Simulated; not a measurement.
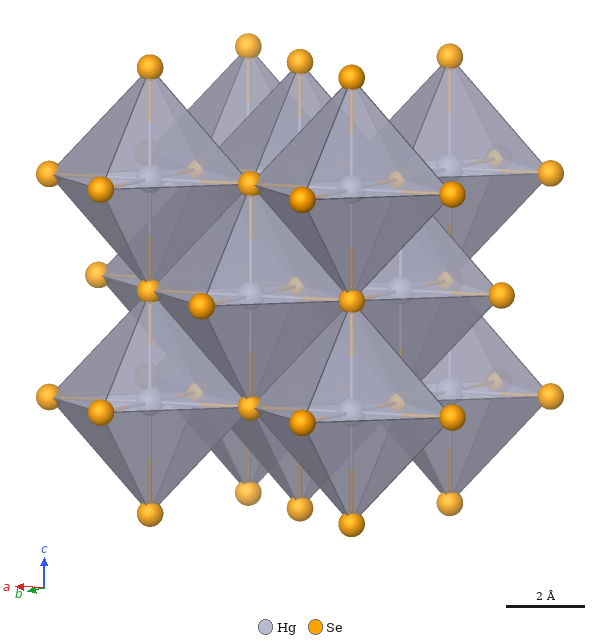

Reference structure: crystalline HgSe (set up in Fm-3m). Style: polyhedral. Shown: the conventional cell (4 times the calculation's cell), from a free direction. Lengths and directions refer to the drawn axes.

Method: DFT, LDA, PAW with the program's default frozen-core files, scalar-relativistic. (plane-wave cutoff 420 eV; k-point mesh 10 × 10 × 10; occupations fermi dirac; smearing width 0.03 eV; no spin polarisation)

Now this is done to it. All lengths are scaled by −1.4 % (volume −4.0 %), the atoms keeping their fractional coordinates. No relaxation follows.

Q: What is the effect?

A: Energy change: −33.9 meV per atom. Pressure: −6.5 GPa before, −4.4 GPa after. All forces vanish by symmetry. Some distances before and after: Hg–Se 2.905 → 2.865 Å. The space group stays Fm-3m (No. 225).

The changed structure in the same view:

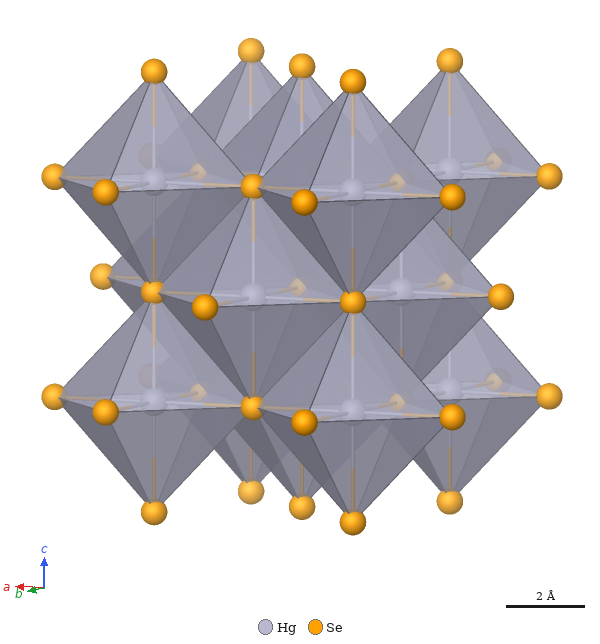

Run times: of two timed runs behind this (inputs of 2 atoms), the shorter took 3.8 s of wall time and the longer 5 s, on one thread (processor not recorded). The program was a development build.
